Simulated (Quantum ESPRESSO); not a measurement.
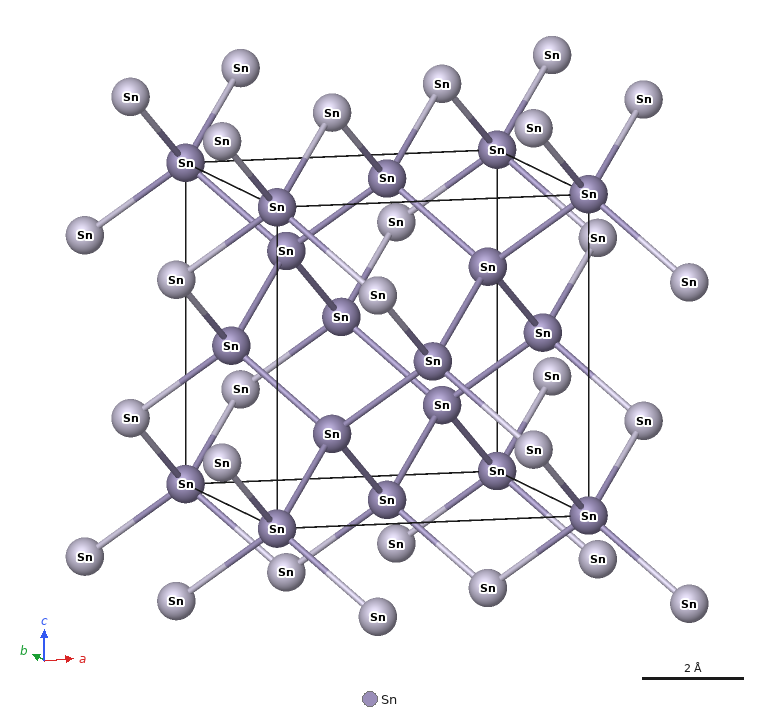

Sn, diamond, space group Fd-3m (No. 227), a = 6.467 Å, b = 6.467 Å, c = 6.467 Å, α = 90.00°, β = 90.00°, γ = 90.00°. Shown here is a ball-and-stick view of the crystal, taken slightly off an axis. The wireframe shows the conventional unit cell. Atoms outside the box are added where they are bonded to one inside, in fainter colours. This one geometry was run with six functionals. The cell is a structure as deposited in the Crystallography Open Database. This isn't the form of Sn at room conditions, which is tetragonal (white tin).

Alike in all runs: Quantum ESPRESSO 7.5; potentials SG15 PBE 1.2; cutoff 952 eV; k mesh 7 × 7 × 7 on the run's cell of 2 atoms; occupations fermi-dirac, width 0.05 eV; no spin polarisation; no spin-orbit coupling. All runs are metallic.

| level | pressure (GPa) |
| --- | --- |
| PBEsol | 1.2 |
| RPBE | 5.6 |
| PBE | ? |
| LDA | -0.7 |
| AM05 | 1.6 |
| PW91 | 3.6 |

What does PBE give?

Pressure 3.8 GPa. That is between PW91 and RPBE in pressure.

Order the levels by the equilibrium volume that these pressures point to, smallest first.

LDA (-0.7 GPa), PBEsol (1.2 GPa), AM05 (1.6 GPa), PW91 (3.6 GPa), PBE (3.8 GPa), RPBE (5.6 GPa). A higher pressure at one volume points to a larger equilibrium volume, as long as the bulk moduli are alike; rows a few tenths of a GPa apart can't be told apart.

Caveat: semilocal functionals underestimate gaps, so a compound with a small gap can come out metallic; rows whose functional differs from that of their potentials carry a shift in pressure and volume, which can reorder them.

Wall times with 2 atoms in the input: LDA band structure, 68 s; PBE band structure, 68 s; RPBE band structure, 69 s; PBEsol band structure, 70 s; PW91 band structure, 71 s; AM05 band structure, 72 s. They ran on one thread of AMD EPYC 9B14 (Zen 4). The times give a sense of scale, and aren't a controlled comparison. The hosts were shared, so the times are rough.
